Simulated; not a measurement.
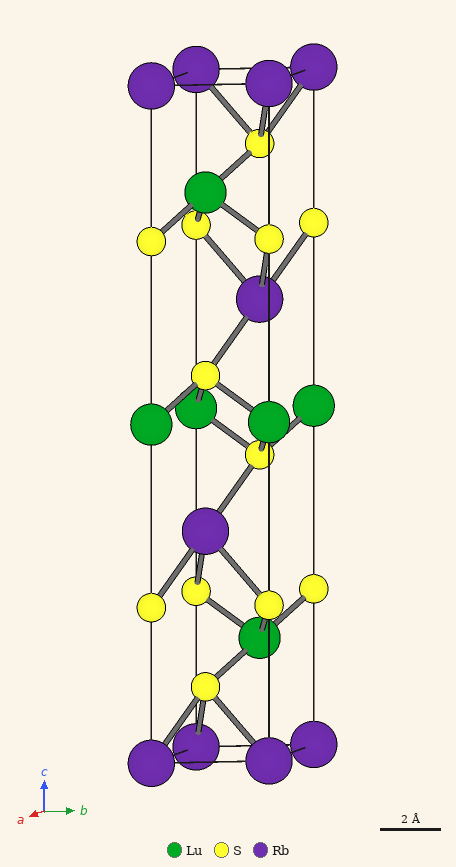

The figure gives a ball-and-stick picture of the atoms, viewed slightly off an axis. Lines trace the edges of the conventional unit cell.

Edges and angles: a = 3.975 Å, b = 3.975 Å, c = 22.919 Å, α = 90.00°, β = 90.00°, γ = 120.00°.

Connected in the drawing: Lu–S up to 3.42 Å, Rb–S up to 4.16 Å (cut-off distances).

**What is the chemical formula?**

RbLuS2. The cell holds 3 Rb, 3 Lu, 6 S, counting shared atoms by their share.

**What lattice type does the structure have?**

Rhombohedral (trigonal R) lattice; the crystal system is trigonal.

**Describe the connectivity.**

With all bonds counted the structure is a three-dimensional framework. Leaving out the bonds to Rb, what remains is LuS2 layers parallel to (001).

The model was built from a measured structure from the Crystallography Open Database, scaled to 100.4 % of the listed volume. The geometry was optimised with the program, DFT, PAW plane waves, r2SCAN.

Cost: the run behind this (4 atoms in its input) needed 2.1 min (wall time) on 2 threads of Arm Neoverse N1, with a peak memory of 1.5 GiB. The host was shared with other jobs. The program was a development build.
